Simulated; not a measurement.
Cell and atoms:

```
Ge
1.0
    -2.00208   -3.46771    0.00000
     2.00208   -3.46771    0.00000
     0.00000    0.00000   19.14505
Ge
8
Direct
  0.00000 0.00000 0.26436
  0.00000 0.00000 0.39234
  0.00000 0.00000 0.60766
  0.00000 0.00000 0.73564
  0.66667 0.66667 0.22133
  0.33333 0.33333 0.43536
  0.33333 0.33333 0.56464
  0.66667 0.66667 0.77867
```

> Summarise the structure in words.

The element is germanium. The cell holds eight atoms. The contacts within bonding distance build Ge layers parallel to (001).

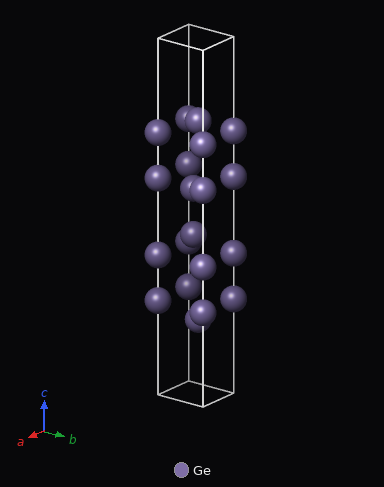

The image is a spheres-only drawing of a crystal, viewed slightly off an axis. The lines enclose the simulation cell; boundary atoms appear with their images. Colours: germanium purple.

Provenance: a structure listed in the Materials Project. The crystal was then opened or pressed together across a cut. An electronic-structure calculation with the program was run on it.

Run time: the PBEsol single point behind this (8 atoms in its input) took 41 s (wall time) on 2 threads of Arm Neoverse V1, with a peak memory of 0.74 GiB. The host was shared, so the time is rough. The program was a development build.
